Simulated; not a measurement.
## Geometry relaxation, with input and output: Ge

The run: geometry relaxation of Ge (C2/m, 4 atoms in the cell). Method and program: DFT r2SCAN, scalar-relativistic, plane waves, PAW, no spin polarisation.

The structure derives from a Materials Project entry. It belongs to a series of runs on one base structure; here: shear of c along a, cell held, atoms relaxed: +2.0 %. Figures and captions count atoms from 1; the log counts them from 0 in places.

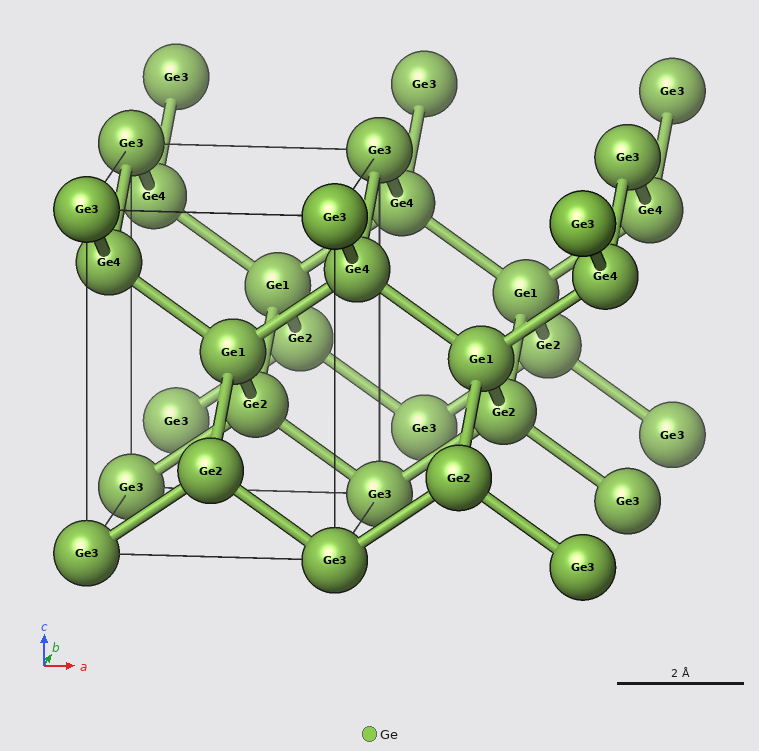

*The input geometry (ball-and-stick view of the cell of the calculation, repeated 2 × 2 × 1, seen slightly off an axis; atoms are numbered from 1 in the order of the input).*

Near neighbours in the crystal (not all of them lie inside the picture): Ge has 4 Ge at 2.43 to 2.48 Å.

## Input
```yaml
crystal:
  lattice:
    - [2.8374271074, 2.8374271074, 0.0]
    - [-2.8374271074, 2.8374271074, 0.0]
    - [0.080254558, 0.080254558, 5.6748542148]
  atoms:
    - { symbol: Ge, position: [0.5, 0.5, 0.5] }
    - { symbol: Ge, position: [0.5, 0.0, 0.25] }
    - { symbol: Ge, position: [0.0, 0.0, 0.0] }
    - { symbol: Ge, position: [0.0, 0.5, 0.75] }
basis:
  ecutwfc: 500
kpoints:
  mp_grid: { grid: [10, 10, 6] }
hamiltonian:
  xc: r2scan
scf:
  occupations: { method: gaussian, width: 0.02 }
output:
  forces: true
  stress: true
  eigenvalues: true
relax:
  adjacent_minimum: "off"
  f_tol: 0.008
  max_steps: 40
```

Machine: 1 thread of Arm Neoverse V2, 24 GiB of memory available, shared host.

Command:
```bash
dft run input.yaml --threads 1 --pin off --max-ram 2560MiB --backend cpu --events-out ev --progress --plain --runs-dir out
```

## Output
```
Warning: output.stress: scf.convergence.dr2_threshold = 6.4e-8 eV (the default of a walk held to its f_tol) is looser than the 4e-10 eV advised for a printed stress (1e-10 eV for each atom of the cell: 4). What an SCF threshold leaves in a stress goes as its square root, and in the free energy as the threshold itself, and one threshold admits the most on a small cell: of the crystals measured, under no hybrid functional and no lock of the moments, on runs that ended without the residual-converged pass, on stresses that held no estimate of that error, the worst erred by over 100 MPa in a component at 1e-7 eV an atom and by under 5 at 1e-10. Every solve of this run answers to scf.convergence.dr2_threshold, and the tensor of one is reported: a single SCF on the reported geometry and on this run's grids (its basis.xc_grid and basis.ecutrho_ratio typed), with scf.convergence.dr2_threshold at 4e-10 eV or tighter, prints it and tightens no other solve. Else set scf.convergence.dr2_threshold to 4e-10 eV or tighter. The threshold is an SCF's pass mark: one that does not reach it within its budget of iterations ends unconverged, or closes short of it on a stop that the run arms, and scf.convergence.dr2_threshold's page says what that costs each kind of run
Engine: dft, aarch64-unknown-linux-gnu
Pseudopotentials: kind: paw
Pseudopotential: Ge, paw, valence charge 14, recommended cutoff 500 eV (meta_gga), Ge.paw
Functional definition: r2SCAN
  parameter k0 = 0.174
  parameter k1 = 0.065
  parameter a1 = 4.9479
  exchange = r2scan_x(k0 = k0, k1 = k1, a1 = a1)
  correlation = r2scan_c
Crystal: 4 atoms, lattice volume = 91.376 Å³
Basis set: ecut = 500 eV, 2339 PW (Γ), exchange–correlation on 120×120×180 points (64 copies of the dense FFT grid, shifted against one another)
Bands: 34, of which v1, the nominal top of the filled ones, is band 28 counted from 1 (27 counted from 0)
Symmetry: 8 space group operations
Space group: C2/m (ITA 12), of the structure as read, at distance tolerance 4.5e-5 Å
k-points: 192 of 600
Non-local potential: Ge, projectors of the file, l = 0: 2, l = 1: 2, l = 2: 3, l = 3: 1
PAW form: soft (Blöchl's): semilocal exchange-correlation on the pseudo side does not see the compensation charge
PAW frozen core: Ge, regenerated for the run's functional (the file was generated under x = pbe(κ = 0.804, μ = 0.2195149727645171), c = pbe(β = 0.06672455060314922))
PAW one-centre angular grid: Ge, 590 points (default); XC on 160 Gauss nodes
Initial density: superposition of atomic densities (neutral atoms: chi_scale 0, normalization atom), corrected by the library's trained network
Initial wavefunctions: pseudopotential atomic-orbital guess
Functional: x = r2scan, c = r2scan; τ floored in thin density (d = 2e-4 eV/Å³)
SCF iter   1: F=—  HF=-17211.598301 eV  |F-HF|=—  |Δ(HF+E_count)|=         —  Δρ=6.40e-3  dr2=1.19e-2  dr2_τ=8.73e-3  ethr=1.77e-3  ⟨swp⟩=6.8  Hψ=24703  notcnv=0  defer=1
preconditioner: auto → Resta (q_TF=auto, 2.514 Å⁻¹)  ε∞=2.5  [insulator: Δε(μ)=0.269 eV  Ē_g=23.547 eV  σ=0.020 eV  W_gap=1.00  n_scr=28 (ndim 8)  ℏωp=29.1 eV  f_vac=0.079  D(μ)=0.00/eV (n_scr^D=0)  ε∞_Penn≈2.5]
SCF iter   2: F=—  HF=-17211.616598 eV  |F-HF|=—  |Δ(HF+E_count)|=   1.83e-2  Δρ=1.50e-3  dr2=8.16e-4  dr2_τ=5.05e-5  ethr=2.12e-5  ⟨swp⟩=2.6  Hψ=14451  notcnv=0  defer=332
SCF iter   3: F=—  HF=-17211.616652 eV  |F-HF|=—  |Δ(HF+E_count)|=   5.44e-5  Δρ=1.10e-3  dr2=3.55e-4  dr2_τ=3.96e-6  ethr=1.46e-6  ⟨swp⟩=2.0  Hψ=10036  notcnv=0  defer=332
SCF iter   4: F=—  HF=-17211.616723 eV  |F-HF|=—  |Δ(HF+E_count)|=   7.02e-5  Δρ=4.75e-5  dr2=1.09e-6  dr2_τ=5.76e-8  ethr=6.34e-7  ⟨swp⟩=2.0  Hψ=7600  notcnv=0  defer=332
iter 5 did not close the SCF: its close was put off for the readings that it lacked (scf_convergence_deferred on its scf_iter line)
SCF iter   5: F=-17211.616721 eV  HF=-17211.616721 eV  |F-HF|=4.16e-8  |Δ(HF+E_count)|=   1.44e-6  Δρ=1.61e-5  dr2=2.12e-7  dr2_τ=2.61e-9  ethr=1.94e-9  ⟨swp⟩=2.0  Hψ=11572  notcnv=0  defer=332
SCF iter   6: F=-17211.616721 eV  HF=-17211.616721 eV  |F-HF|=9.82e-11  |Δ(HF+E_count)|=   4.94e-8  Δρ=1.78e-6  dr2=1.89e-9  dr2_τ=4.14e-11  ethr=3.79e-10  ⟨swp⟩=5.5  Hψ=22485  notcnv=0
SCF 1 converged in 6 iterations: F = -17211.616721 eV  dr2 = 1.89e-9
  greatest PAW one-centre occupation: 0.998 electrons in one spin orbital (limit 2), on the Ge atom at site 3 (counted from 0), in its partial waves of l = 2
relax step   1: F+E_penalty+E_count = -17211.61672128 eV  Δ(F+E_penalty+E_count) = +0.000e0 eV  max|allowed force component| = 1.138e-1 eV/Å  Δτ_max = 0.0000 Å  (6 SCF iters, dr2 threshold 1.60e-6 eV, accepted)
Initial density: handed on by an earlier stage of this run
Initial wavefunctions: those handed on with the density
iter 1 solved again at ethr=1.84e-7 eV; its pass at ethr=3.10e-3 eV (dr2=1.03e-4 eV) is discarded
SCF iter   1: F=—  HF=-17211.617722 eV  |F-HF|=—  |Δ(HF+E_count)|=         —  Δρ=6.48e-4  dr2=9.90e-5  dr2_τ=8.17e-4  ethr=1.84e-7  ⟨swp⟩=2.0  Hψ=20038  notcnv=0  defer=335
preconditioner: auto → Resta (q_TF=auto, 2.514 Å⁻¹)  ε∞=2.5  [insulator: Δε(μ)=0.190 eV  Ē_g=23.403 eV  σ=0.020 eV  W_gap=1.00  n_scr=28 (ndim 8)  ℏωp=29.1 eV  f_vac=0.075  D(μ)=0.00/eV (n_scr^D=0)  ε∞_Penn≈2.5]
SCF iter   2: F=—  HF=-17211.618911 eV  |F-HF|=—  |Δ(HF+E_count)|=   1.19e-3  Δρ=4.01e-4  dr2=5.28e-5  dr2_τ=3.58e-7  ethr=1.77e-7  ⟨swp⟩=2.6  Hψ=12059  notcnv=0  defer=335
SCF iter   3: F=—  HF=-17211.618929 eV  |F-HF|=—  |Δ(HF+E_count)|=   1.80e-5  Δρ=8.86e-5  dr2=4.09e-6  dr2_τ=3.51e-8  ethr=9.43e-8  ⟨swp⟩=1.9  Hψ=6844  notcnv=0  defer=335
SCF iter   4: F=-17211.618931 eV  HF=-17211.618931 eV  |F-HF|=7.58e-8  |Δ(HF+E_count)|=   2.02e-6  Δρ=1.08e-5  dr2=9.76e-8  dr2_τ=9.12e-10  ethr=1.45e-9  ⟨swp⟩=7.7  Hψ=24433  notcnv=0
SCF 2 converged in 4 iterations: F = -17211.618931 eV  dr2 = 9.76e-8
relax step   2: F+E_penalty+E_count = -17211.61893088 eV  Δ(F+E_penalty+E_count) = -2.210e-3 eV  max|allowed force component| = 3.073e-3 eV/Å  Δτ_max = 0.0070 Å  (4 SCF iters, dr2 threshold 8.10e-7 eV, accepted)
iter 1 solved again at ethr=1.74e-10 eV; its pass at ethr=3.10e-3 eV (dr2=9.76e-8 eV) is discarded
SCF iter   1: F=—  HF=-17211.618931 eV  |F-HF|=—  |Δ(HF+E_count)|=         —  Δρ=1.08e-5  dr2=9.76e-8  dr2_τ=9.15e-10  ethr=1.74e-10  ⟨swp⟩=1.0  Hψ=17664  notcnv=0
preconditioner: auto → Resta (q_TF=auto, 2.514 Å⁻¹)  ε∞=2.5  [insulator: Δε(μ)=0.195 eV  Ē_g=23.402 eV  σ=0.020 eV  W_gap=1.00  n_scr=28 (ndim 8)  ℏωp=29.1 eV  f_vac=0.075  D(μ)=0.00/eV (n_scr^D=0)  ε∞_Penn≈2.5]
SCF iter   2: F=-17211.618931 eV  HF=-17211.618931 eV  |F-HF|=3.49e-8  |Δ(HF+E_count)|=   4.83e-8  Δρ=6.75e-6  dr2=4.21e-8  dr2_τ=3.42e-10  ethr=1.14e-10  ⟨swp⟩=2.4  Hψ=18959  notcnv=0
SCF 3 converged in 2 iterations: F = -17211.618931 eV  dr2 = 4.21e-8
relax step   3: F+E_penalty+E_count = -17211.61893089 eV  Δ(F+E_penalty+E_count) = -7.662e-9 eV  max|allowed force component| = 3.075e-3 eV/Å  Δτ_max = 0.0000 Å  (2 SCF iters, accepted)
iter 1 solved again at ethr=7.53e-11 eV; its pass at ethr=3.10e-3 eV (dr2=4.22e-8 eV) is discarded
SCF iter   1: F=—  HF=-17211.618931 eV  |F-HF|=—  |Δ(HF+E_count)|=         —  Δρ=6.75e-6  dr2=4.21e-8  dr2_τ=3.42e-10  ethr=7.53e-11  ⟨swp⟩=1.0  Hψ=23737  notcnv=0
SCF iter   2: F=-17211.618931 eV  HF=-17211.618931 eV  |F-HF|=1.57e-8  |Δ(HF+E_count)|=   2.23e-8  Δρ=4.31e-6  dr2=1.86e-8  dr2_τ=1.44e-10  ethr=7.53e-11  ⟨swp⟩=3.0  Hψ=14208  notcnv=0
SCF 4 converged in 2 iterations: F = -17211.618931 eV  dr2 = 1.86e-8
```

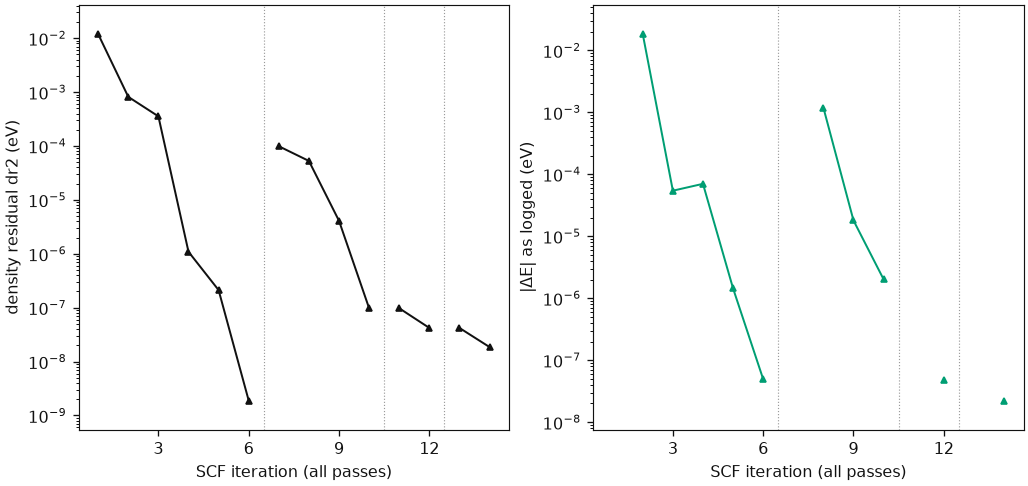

*Convergence of the self-consistent field: density residual dr2 and size of the energy change against the SCF iteration. Dotted lines part the SCF passes that the log prints in full.*

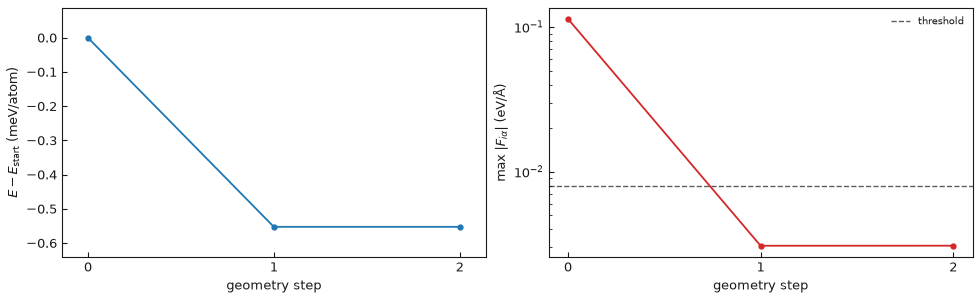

*Progress of the relaxation, step by step (the first geometry is step 0 here and step 1 in the log).*

Over 2 geometry steps the energy falls by 0.6 meV per atom. The largest force component goes from 0.11 to 0.0031 eV/Å. The largest moves, 0.007 Å, are those of Ge1, Ge2, Ge3 and Ge4. The cell stays as it was. Among the contacts that change: Ge1–Ge4 2.434 → 2.446 Å. The space group stays C2/m (No. 12). (Atoms are counted from 1 in the order of the input.)

```
SCF converged after 2 iterations
Free energy (F): -17211.618931 eV
Harris-Foulkes:  -17211.618931 eV  (|F-HF|=1.57e-8)
Internal energy: -17211.618931 eV  (E = F + TS)
E sigma→0 (E₀):  -17211.618931 eV
Fermi energy:    8.439505 eV
--- Per-component energies (eV) ---
  E_band       = -641.208233
  E_kinetic    = 443.907689
  E_local      = -9913.914000  (includes V_loc(G=0)·N_el)
  E_nonlocal   = 1679.870831
  E_hartree    = 4353.819711
  E_xc         = -276.371971
  E_vxc        = -271.585859  (∫ρ·V_xc dr)
  E_paw        = -8136.407172  (= ΣΔE_a)
  E_vpaw       = -1302.385819  (= ΣTr[D̂ρ^β])
  E_aug_tail   = 0.000066  (compensation charges beyond the density's cutoff)
  E_vtau       = 15.259325  (kinetic-family band-sum trace: ∫τ·v_τ [+ j·A + Jᵃ·Aᵃ] dr)
  E_ewald      = -5358.181022
  E_core_change = -4.343063  (= ΣΔE_core)
  E_smearing   = -0.000000  (= −TS)
  E_closure    = 0.000000  (closes the sum)
  Σ components = -17211.618931   (vs F -17211.618931, Δ=0.00e0)
--- Forces (eV/Å), atoms counted from 1 ---
  atom   1  Ge    -0.00307902    -0.00307902    -0.00174662
  atom   2  Ge     0.00307902     0.00307902     0.00174662
  atom   3  Ge    -0.00307902    -0.00307902    -0.00174662
  atom   4  Ge     0.00307902     0.00307902     0.00174662
  max |Σ_I F_I| component: 8.67e-19 eV/Å
--- Stress (GPa, compression-positive) ---
        0.013741      -0.012825      -0.943547
       -0.012825       0.013741      -0.943547
       -0.943547      -0.943547       0.023010
  P = ⅓ Tr σ = 0.0168 GPa (0.168 kbar)
--- Band table (eV; the first three rows and the last of 192) ---
  k-point 0: bands = ["-17.1801", "-17.1800", "-17.1532", "-17.1457", "-17.1377", "-17.1068", "-17.1066", "-17.0921", "-17.0920", "-16.9869", "-16.9867", "-16.9289", "-16.9289", "-16.9007", "-16.8916", "-16.8824", "-16.8735", "-16.8732", "-16.8348", "-16.8347", "-4.9705", "-0.9161", "-0.9155", "5.0678", "5.0701", "8.1731", "8.2596", "8.3421", "8.5953", "9.2519", "9.2549", "10.8927", "10.9814", "11.0923"]
  k-point 1: bands = ["-17.1781", "-17.1780", "-17.1559", "-17.1483", "-17.1426", "-17.1201", "-17.1024", "-17.0944", "-17.0578", "-17.0172", "-16.9633", "-16.9569", "-16.9127", "-16.8991", "-16.8875", "-16.8860", "-16.8769", "-16.8628", "-16.8383", "-16.8382", "-4.8524", "-2.1075", "0.4316", "5.1911", "5.1932", "6.7296", "7.7769", "7.7815", "9.0542", "9.7495", "10.0547", "10.6653", "11.6167", "11.6427"]
  k-point 2: bands = ["-17.1726", "-17.1723", "-17.1600", "-17.1553", "-17.1500", "-17.1402", "-17.0902", "-17.0680", "-17.0459", "-17.0197", "-16.9996", "-16.9434", "-16.9293", "-16.8882", "-16.8766", "-16.8763", "-16.8763", "-16.8568", "-16.8481", "-16.8478", "-4.4997", "-3.1152", "1.9008", "5.0743", "5.5566", "5.5581", "6.9258", "6.9275", "9.1435", "10.0513", "10.5074", "11.2804", "12.9169", "12.9282"]
  k-point 191: bands = ["-17.1963", "-17.1963", "-17.1922", "-17.1922", "-17.0486", "-17.0486", "-17.0480", "-17.0480", "-17.0011", "-17.0011", "-16.9904", "-16.9904", "-16.9648", "-16.9648", "-16.9607", "-16.9607", "-16.8249", "-16.8249", "-16.8184", "-16.8184", "-0.8747", "-0.8747", "-0.7579", "-0.7579", "4.2287", "4.2287", "4.2713", "4.2713", "12.7446", "12.7446", "13.0161", "13.0161", "13.2513", "13.2513"]
--- Relaxed structure (3 steps of the walk, 3 accepted, 0 SCFs on fresh bases) ---
  F+E_penalty+E_count = -17211.61893089 eV   max|allowed force component| = 3.075e-3 eV/Å
  atoms:
    - { symbol: Ge, position: [0.5017563042973874, 0.5, 0.49997130033623116] }
    - { symbol: Ge, position: [0.49824369570261257, 0.0, 0.25002869966376884] }
    - { symbol: Ge, position: [0.0017563042973874519, 2.168404344971009e-19, -2.869966376881802e-5] }
    - { symbol: Ge, position: [-0.0017563042973874378, 0.5, 0.7500286996637687] }
```

## Trajectory as extended XYZ (Å, eV, eV/Å), 3 frames, from step=1 to step=3
```
4
Lattice="2.8374 2.8374 0.0000 -2.8374 2.8374 0.0000 0.0803 0.0803 5.6749" Properties=species:S:1:pos:R:3:forces:R:3 step=1 energy=-17211.61672
Ge    0.0401    2.8776    2.8374    0.1138   0.1138  -0.0117
Ge    1.4388    1.4388    1.4187   -0.1138  -0.1138   0.0117
Ge    0.0000    0.0000    0.0000    0.1138   0.1138  -0.0117
Ge   -1.3585    1.4789    4.2561   -0.1138  -0.1138   0.0117
4
Lattice="2.8374 2.8374 0.0000 -2.8374 2.8374 0.0000 0.0803 0.0803 5.6749" Properties=species:S:1:pos:R:3:forces:R:3 step=2 energy=-17211.61893
Ge    0.0451    2.8825    2.8373   -0.0031  -0.0031  -0.0017
Ge    1.4338    1.4338    1.4189    0.0031   0.0031   0.0017
Ge    0.0050    0.0050   -0.0002   -0.0031  -0.0031  -0.0017
Ge   -1.3635    1.4739    4.2563    0.0031   0.0031   0.0017
4
Lattice="2.8374 2.8374 0.0000 -2.8374 2.8374 0.0000 0.0803 0.0803 5.6749" Properties=species:S:1:pos:R:3:forces:R:3 step=3 energy=-17211.61893
Ge    0.0451    2.8825    2.8373   -0.0031  -0.0031  -0.0017
Ge    1.4338    1.4338    1.4189    0.0031   0.0031   0.0017
Ge    0.0050    0.0050   -0.0002   -0.0031  -0.0031  -0.0017
Ge   -1.3635    1.4739    4.2563    0.0031   0.0031   0.0017
```

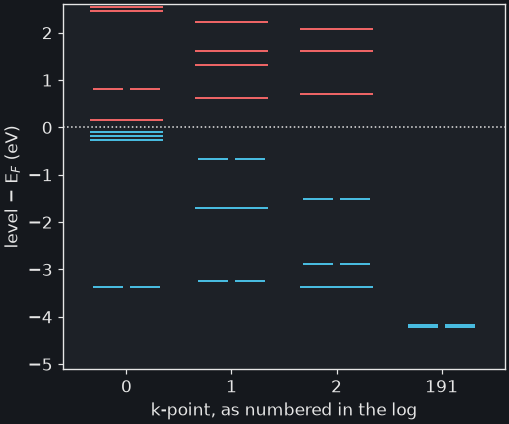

*Kohn–Sham levels near the Fermi level (dotted) at the few k-points that the log prints; levels within 0.02 eV of each other stand side by side.*

Among these points the highest filled and lowest empty levels are 0.25 eV apart; the gap on the full mesh, 0.19 eV, has an edge at a point that isn't printed.

## Key numbers

```csv
quantity,value
outcome,converged
space group (tolerance 0.01 Å),C2/m (12)
electrons treated,56
free energy,−17211.6189 eV
Fermi energy,8.440 eV
gap on the k-point mesh,0.19 eV
pressure,0.02 GPa
final volume,91.38 Å³
largest force (length of the vector) at the end,0.005 eV/Å
final cell,"a = 4.013 Å, b = 4.013 Å, c = 5.676 Å, α = 90.00°, β = 88.85°, γ = 90.00°"
wall time,3 min
peak memory,0.89 GiB
```

Warnings of the run: the SCF threshold is looser than advised for the printed stress.
